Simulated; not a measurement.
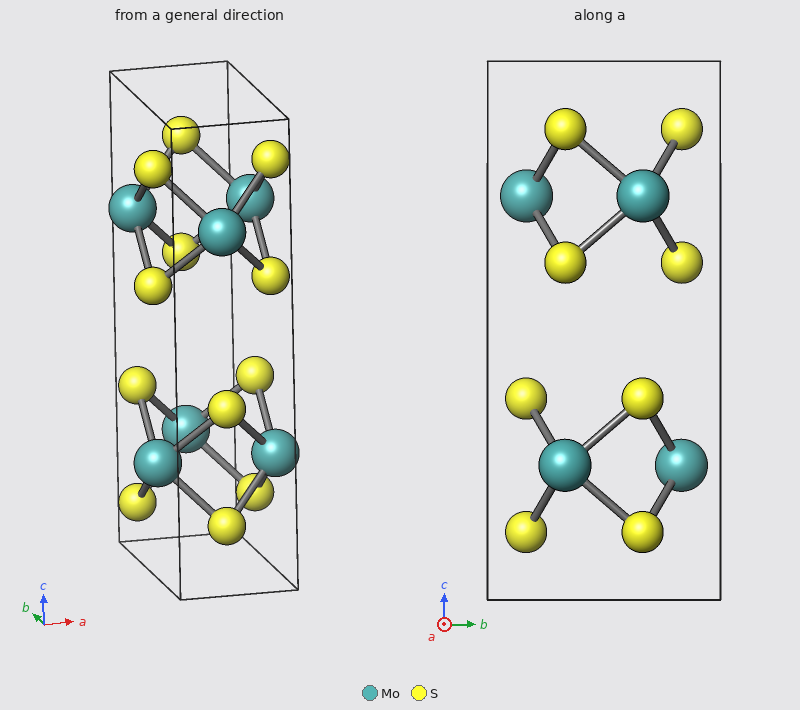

This ball-and-stick model is shown from a general direction and along the a axis. Thin lines show the conventional unit cell, with boundary atoms drawn in all their periodic places.

Unit-cell dimensions: a = 3.14 Å, b = 5.44 Å, c = 12.59 Å, α = 90.00°, β = 91.15°, γ = 90.00°.

Connected in the drawing: Mo–S up to 3.01 Å (cut-off distances).

**Work out the formula from the picture.**

MoS₂. The cell holds 4 Mo, 8 S, counting shared atoms by their share.

**State the lattice type.**

Base-centred monoclinic.

**Which space group does it belong to?**

C2/c (No. 15), with Mo on 4e and S on 8f.

The cell started as a structure listed in the Materials Project. Later steps of the study changed the cell or its atoms. The atoms were relaxed in a fixed cell with the program, DFT PBEsol, scalar-relativistic, plane waves, PAW.

Run time: the PBEsol relaxation behind this (6 atoms in its input) took 51 s of wall time on one thread of virtual AMD Turin (Zen 5), with a peak memory of 0.57 GiB. The host was shared, and the program was a development build.
